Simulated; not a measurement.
Run report: Ti₃Si, geometry relaxation (part 2 of 2)

The same run, continued: Ti₃Si (Fm-3m, 4 atoms in the cell); DFT PBEsol, scalar-relativistic, plane waves, PAW, no spin polarisation; cutoff 420 eV, 12×12×12 k-mesh, Gaussian smearing of 0.1 eV. The structure derives from an entry of the Crystallography Open Database. It belongs to a series of runs on one base structure; here: 1 of 4 Ti sites taken by Si, cell and atoms relaxed.

Geometry of the input (Å; fractional positions):
```
0.0000  -3.1712  3.1712
3.1712  -3.1712  0.0000
3.1712  0.0000  3.1712
Ti 0.0000  0.0000  0.0000
Ti 0.2500  0.2500  0.2500
Ti 0.5000  0.5000  0.5000
Si 0.7500  0.7500  0.7500
```

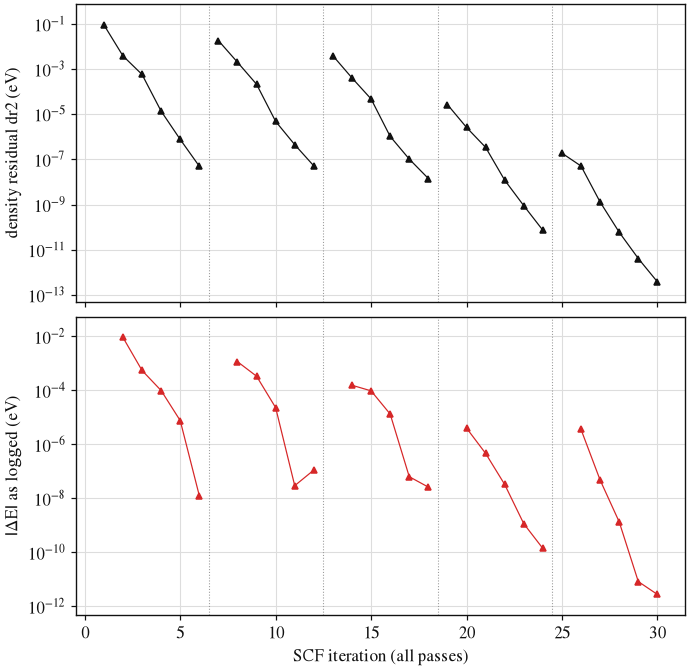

Figure 1. Convergence of the self-consistent field: density residual dr2 and size of the energy change against the SCF iteration. The dotted lines part the SCF passes of the relaxation: geometry steps, rejected trials and re-solves on a re-selected basis. The 5 passes take 6 iterations each, 30 in all.

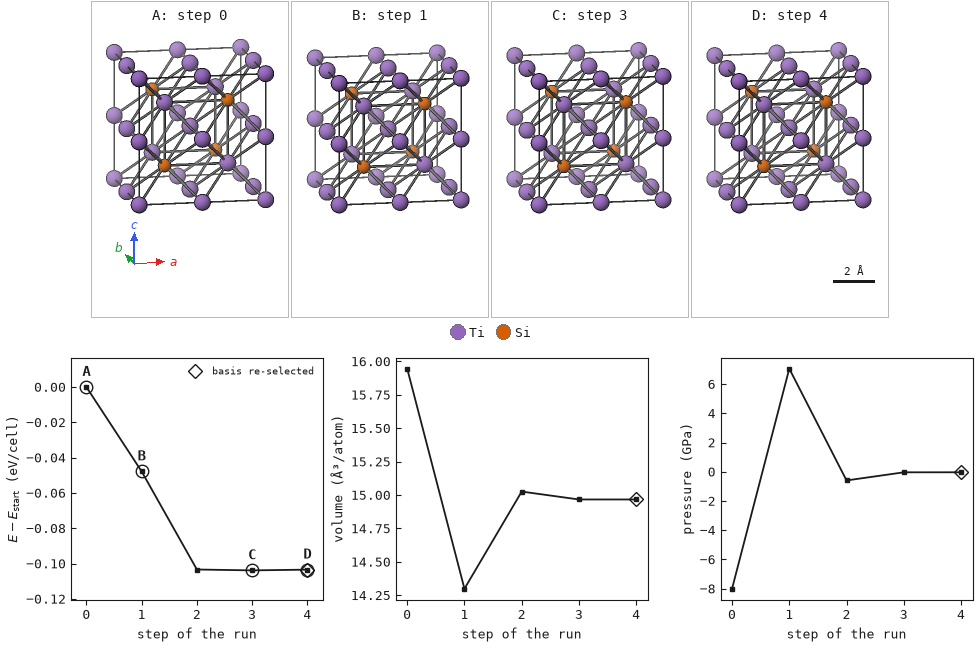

Figure 2. Frames of the relaxation (ball-and-stick view of the cell 4 times as large as that of the calculation, set on its symmetry axes, seen slightly off an axis) above the curves, on which the letters mark them (the first geometry is step 0 here and step 1 in the log).

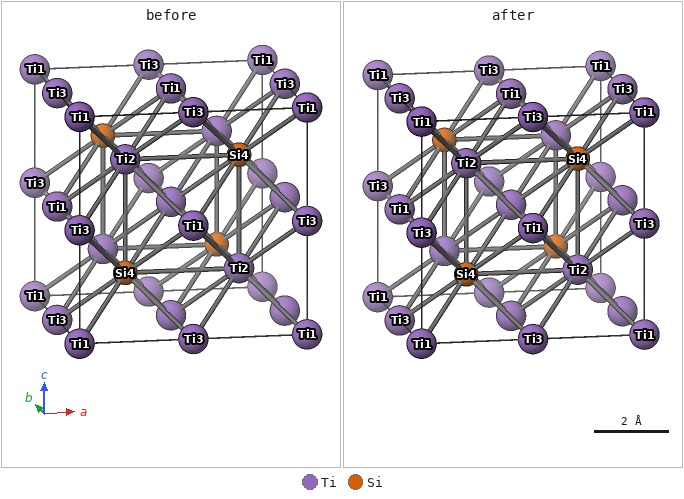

Figure 3. Before (left) and after (right) the relaxation, at one scale (ball-and-stick view of the cell 4 times as large as that of the calculation, set on its symmetry axes, seen slightly off an axis). No atom moves by more than 0.005 Å relative to the cell. The drawn cell changes as follows: a = b = c 6.342 → 6.210 Å (−2.1 %); the volume changes by −6.1 %. Among the contacts that change: Ti2–Si4 3.171 → 3.105 Å, Ti1–Si4 2.746 → 2.689 Å, Ti1–Ti2 2.746 → 2.689 Å. The space group stays Fm-3m (No. 225). Over 3 geometry steps the energy falls by 0.104 eV per cell of the calculation. All forces vanish by symmetry, so only the cell relaxes. The pressure goes from −8.00 to −0.04 GPa. A last SCF at the same geometry on a re-selected plane-wave basis shifts the energy by +0.4 meV per cell of the calculation. (Atoms are counted from 1 in the order of the input.)

```
basis re-selected at this cell: Δ(F+E_penalty+E_count) = +4.187e-4 eV, ΔP = +0.003 GPa vs the last step (what re-selecting the basis moved, of the pressure what is left beyond the Pulay correction that the steps carried, after the strain that the cell walked since its last selection, with what the two solves' SCF thresholds leave and, on support functions, any second-order correction that the steps lacked; it is no measure of the basis error at this ecutwfc). This SCF's stress stands 3.50e-2 GPa from its target on what of the cell is left free (relax.cell.stress_tol is 1.50e-1 GPa) and its largest allowed force component is 1.36e-16 eV/Å (relax.f_tol is 1.50e-2 eV/Å): within both
SCF converged after 6 iterations
Free energy (F): -8044.648801 eV
Harris-Foulkes:  -8044.648801 eV  (|F-HF|=0.00e0)
Internal energy: -8044.608895 eV  (E = F + TS)
E sigma→0 (E₀):  -8044.628848 eV
Entropy (-TS):   -0.039906 eV (-9.976 meV/atom)
Fermi energy:    14.117913 eV
--- Per-component energies (eV) ---
  E_band       = -397.516635
  E_kinetic    = 867.906034
  E_local      = -2554.262198  (includes V_loc(G=0)·N_el)
  E_nonlocal   = 55.564789
  E_hartree    = 1083.717492
  E_xc         = -348.521661
  E_vxc        = -416.401218  (∫ρ·V_xc dr)
  E_paw        = -3568.782623  (= ΣΔE_a)
  E_vpaw       = -517.759373  (= ΣTr[D̂ρ^β])
  E_aug_tail   = 0.000339  (compensation charges beyond the density's cutoff)
  E_ewald      = -3580.680783
  E_core_change = 0.449714  (= ΣΔE_core)
  E_smearing   = -0.039906  (= −TS)
  E_closure    = 0.000000  (closes the sum)
  Σ components = -8044.648801   (vs F -8044.648801, Δ=0.00e0)
--- Forces (eV/Å), atoms counted from 1 ---
  atom   1  Ti    -0.00000000     0.00000000    -0.00000000
  atom   2  Ti     0.00000000     0.00000000    -0.00000000
  atom   3  Ti     0.00000000    -0.00000000     0.00000000
  atom   4  Si    -0.00000000    -0.00000000     0.00000000
  max |Σ_I F_I| component: 6.48e-17 eV/Å
--- Stress (GPa, compression-positive) ---
       -0.035031       0.000000       0.000000
        0.000000      -0.035031      -0.000000
        0.000000      -0.000000      -0.035031
  P = ⅓ Tr σ = -0.0350 GPa (-0.350 kbar)
--- Band table (eV; the first three rows and the last of 72) ---
  k-point 0: bands = ["-42.0684", "-41.9624", "-41.5635", "-18.4972", "-18.4972", "-18.4972", "-18.4850", "-18.4850", "-18.4850", "-17.9051", "-17.9051", "-17.9051", "4.5967", "11.3004", "11.3004", "11.3004", "11.9902", "11.9902", "14.1078", "14.1078", "14.1078", "16.5012", "16.5012", "16.5012"]
  k-point 1: bands = ["-42.0654", "-41.9634", "-41.5656", "-18.5398", "-18.5180", "-18.5180", "-18.4667", "-18.4667", "-18.4378", "-17.9110", "-17.9027", "-17.9027", "4.6721", "11.1627", "11.2441", "11.2441", "12.1296", "12.1296", "14.0403", "14.0843", "14.0843", "16.3040", "16.3864", "16.3864"]
  k-point 2: bands = ["-42.0569", "-41.9665", "-41.5713", "-18.5741", "-18.5438", "-18.5438", "-18.4477", "-18.4477", "-18.3935", "-17.9246", "-17.8960", "-17.8960", "4.8891", "10.8109", "11.1589", "11.1589", "12.4515", "12.4515", "13.8256", "14.0247", "14.0247", "15.9811", "16.1086", "16.1086"]
  k-point 71: bands = ["-41.9927", "-41.9927", "-41.6104", "-18.7501", "-18.5645", "-18.5645", "-18.5324", "-18.3007", "-18.3000", "-17.9138", "-17.9138", "-17.8445", "6.3448", "10.2439", "10.2439", "11.3649", "12.3914", "13.5428", "13.5428", "14.1151", "14.6495", "14.6495", "14.8996", "15.7500"]
--- Relaxed structure (4 steps of the walk, 4 accepted, 1 SCFs on fresh bases) ---
  F+E_penalty+E_count = -8044.64880072 eV   max|allowed force component| = 1.365e-16 eV/Å   (the final SCF, on the basis selected at the relaxed cell)
  cell:  # Å, volume = 59.8678 Å³
    - [-4.4027198971738465e-34, -3.1049489790630513, 3.1049489790630513]
    - [3.104948979063051, -3.1049489790630513, -1.9903797003498345e-35]
    - [3.104948979063051, 8.94874713277288e-34, 3.1049489790630513]
  atoms:
    - { symbol: Ti, position: [-1.977440915026868e-34, 5.08045642137645e-34, 1.4464626914202777e-33] }
    - { symbol: Ti, position: [0.25, 0.25, 0.25] }
    - { symbol: Ti, position: [0.5, 0.5, 0.5] }
    - { symbol: Si, position: [0.7500000000000002, 0.7500000000000002, 0.7500000000000002] }
```

### Trajectory as extended XYZ (Å, eV, eV/Å), 5 frames, from step=1 to step=5
```
4
Lattice="0.0000 -3.1712 3.1712 3.1712 -3.1712 0.0000 3.1712 0.0000 3.1712" Properties=species:S:1:pos:R:3:forces:R:3 step=1 energy=-8044.54536 pressure_GPa=-8.00
Ti    0.0000    0.0000    0.0000    0.0000   0.0000   0.0000
Ti    1.5856   -1.5856    1.5856    0.0000   0.0000   0.0000
Ti    3.1712   -3.1712    3.1712    0.0000   0.0000   0.0000
Si    4.7568   -4.7568    4.7568    0.0000   0.0000   0.0000
4
Lattice="0.0000 -3.0581 3.0581 3.0581 -3.0581 0.0000 3.0581 0.0000 3.0581" Properties=species:S:1:pos:R:3:forces:R:3 step=2 energy=-8044.59318 pressure_GPa=7.06
Ti    0.0000    0.0000    0.0000    0.0000   0.0000   0.0000
Ti    1.5290   -1.5290    1.5290    0.0000   0.0000   0.0000
Ti    3.0581   -3.0581    3.0581    0.0000   0.0000   0.0000
Si    4.5871   -4.5871    4.5871    0.0000   0.0000   0.0000
4
Lattice="0.0000 -3.1090 3.1090 3.1090 -3.1090 0.0000 3.1090 0.0000 3.1090" Properties=species:S:1:pos:R:3:forces:R:3 step=3 energy=-8044.64873 pressure_GPa=-0.59
Ti    0.0000    0.0000    0.0000    0.0000   0.0000   0.0000
Ti    1.5545   -1.5545    1.5545    0.0000   0.0000   0.0000
Ti    3.1090   -3.1090    3.1090    0.0000   0.0000   0.0000
Si    4.6635   -4.6635    4.6635    0.0000   0.0000   0.0000
4
Lattice="0.0000 -3.1049 3.1049 3.1049 -3.1049 0.0000 3.1049 0.0000 3.1049" Properties=species:S:1:pos:R:3:forces:R:3 step=4 energy=-8044.64922 pressure_GPa=-0.04
Ti    0.0000    0.0000    0.0000    0.0000   0.0000   0.0000
Ti    1.5525   -1.5525    1.5525    0.0000   0.0000   0.0000
Ti    3.1049   -3.1049    3.1049    0.0000   0.0000   0.0000
Si    4.6574   -4.6574    4.6574    0.0000   0.0000   0.0000
4
Lattice="0.0000 -3.1049 3.1049 3.1049 -3.1049 0.0000 3.1049 0.0000 3.1049" Properties=species:S:1:pos:R:3:forces:R:3 step=5 energy=-8044.64880 pressure_GPa=-0.04
Ti    0.0000    0.0000    0.0000    0.0000   0.0000   0.0000
Ti    1.5525   -1.5525    1.5525    0.0000   0.0000   0.0000
Ti    3.1049   -3.1049    3.1049    0.0000   0.0000   0.0000
Si    4.6574   -4.6574    4.6574    0.0000   0.0000   0.0000
```

### Summary

```tsv
quantity	value
outcome	converged
space group (tolerance 0.01 Å)	Fm-3m (225)
electrons treated	40
free energy	−8044.6488 eV
Fermi energy	14.118 eV
gap on the k-point mesh	none (metallic)
pressure	−0.04 GPa
final volume	59.87 Å³
largest force (length of the vector) at the end	under 0.001 eV/Å
final cell	a = 4.391 Å, b = 4.391 Å, c = 4.391 Å, α = 60.00°, β = 60.00°, γ = 60.00°
wall time	57 s
peak memory	0.39 GiB
```

Hardware: one thread of Arm Neoverse N1. The host was shared, and the program was a development build.
